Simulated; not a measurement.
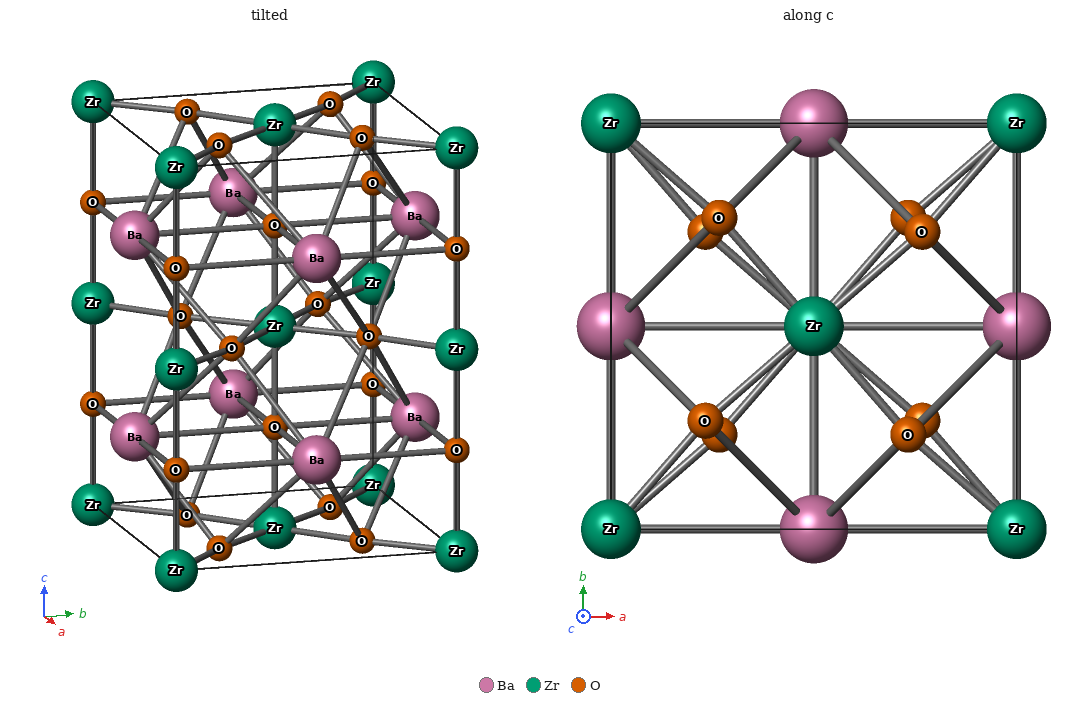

View slightly off an axis and along the c axis, drawn as a ball-and-stick model. The outline marks the conventional unit cell. Cell: a = 5.97 Å, b = 5.97 Å, c = 8.46 Å, α = 90.00°, β = 90.00°, γ = 90.00°.

The starting point was a structure listed in the Materials Project. Earlier steps of the study may have refined or changed the cell and positions. The program was used for an electronic-structure calculation on it.

Q: Caption:

A: Its composition is BaZrO₃. Its lattice is body-centred tetragonal, its space group I4/mcm (No. 140). Counting shared atoms by their share gives 4 Ba, 4 Zr, 12 O, or 20 atoms. The coordination shell of Ba holds twelve O in a distorted cuboctahedral arrangement at about 2.9 to 3.1 Å. The coordination shell of Zr holds six O in an octahedral arrangement at about 2.1 Å. Each O atom is coordinated by four Ba and two Zr in a distorted octahedral arrangement (about 2.9 to 3.1 Å to Ba, 2.1 Å to Zr). The bonds build a three-dimensional framework.

Calculation details: unnamed code, DFT PBE, scalar-relativistic, plane waves, PAW; plane waves to 420 eV, k-points about 0.25 Å⁻¹ apart, Gaussian smearing of 0.02 eV, no spin polarisation.

Q: Is it conducting or gapped at this level?

A: An insulator at this level, with a gap of 3.23 eV, direct.

Q: Predict the Bader charges.

A: Ba +1.54 e; Zr +2.55 e; O -1.36 e.

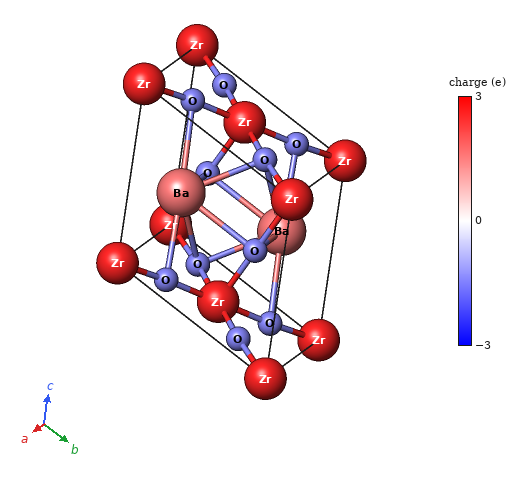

The atoms coloured by those charges. The run's cell of 10 atoms is drawn in a reduced setting, so axes and origin can differ from the first picture.

Q: Does this geometry sit at a stationary point of the energy?

A: Yes. All forces vanish to within 0.01 eV/Å. The pressure is 0.0 GPa, close to zero.

A run of the PBE single point behind this (10 atoms in its input) took 2.4 min on one thread of Arm Neoverse V2, with a peak memory of 0.87 GiB. The command was `dft run input.yaml --threads 1 --pin off --max-ram 2560MiB --backend cpu --events-out ev --progress --plain --runs-dir out`. The host was shared, so the time is rough. The program was a development build.
